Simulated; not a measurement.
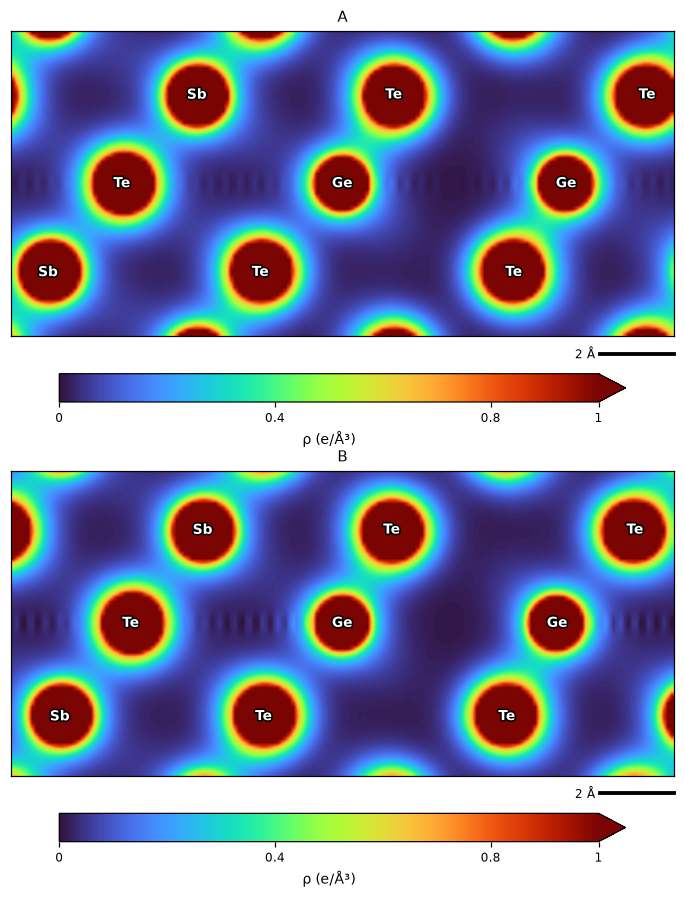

Ge2Sb2Te5. The valence charge density (pseudo) of two cells that differ in size and shape, on the (110) plane of each (indices in the axes of the calculation cell), at one length scale and on one colour scale; one has 30.6 and the other 32.4 Å³ an atom.

All numbers below come from DFT PBE, scalar-relativistic, plane waves, PAW.

The larger cell:

```
Ge Sb Te
1.0
     4.40500    0.00000    0.00000
    -2.20250    3.81484    0.00000
     0.00000    0.00000   17.37370
Ge Sb Te
2 2 5
Direct
  0.00000 0.00000 0.33132
  0.00000 0.00000 0.66868
  0.33333 0.66667 0.11210
  0.66667 0.33333 0.88790
  0.00000 0.00000 0.00000
  0.33333 0.66667 0.79143
  0.66667 0.33333 0.20857
  0.33333 0.66667 0.40960
  0.66667 0.33333 0.59040
```

The smaller cell: a = 4.192 Å, b = 4.192 Å, c = 18.098 Å, α = 90.00°, β = 90.00°, γ = 120.00°.

Question: Which is the denser cell? Describe the effect of the change.

Answer: Panel A is the smaller cell, by 6 % in volume. From the larger cell to the smaller, one Sb–Te contact goes from 3.20 to 3.16 Å, and the density at its midpoint from 0.22 to 0.23 e/Å³; Ge–Te goes from 2.88 to 2.80 Å, and the density at its midpoint from 0.32 to 0.36 e/Å³; the pressure goes from −1.2 to 1.7 GPa.

Timing: of two timed runs behind this (PBE single point; inputs of 9 atoms), the shorter took 10 s of wall time and the longer 11 s, on 2 threads of Intel Xeon 6975P-C (Granite Rapids). Launch command: `dft run input.yaml --threads 2 --pin off --max-ram 4096MiB --backend cpu --events-out ev --progress --plain --runs-dir out`. The hosts were shared, and the program was a development build.
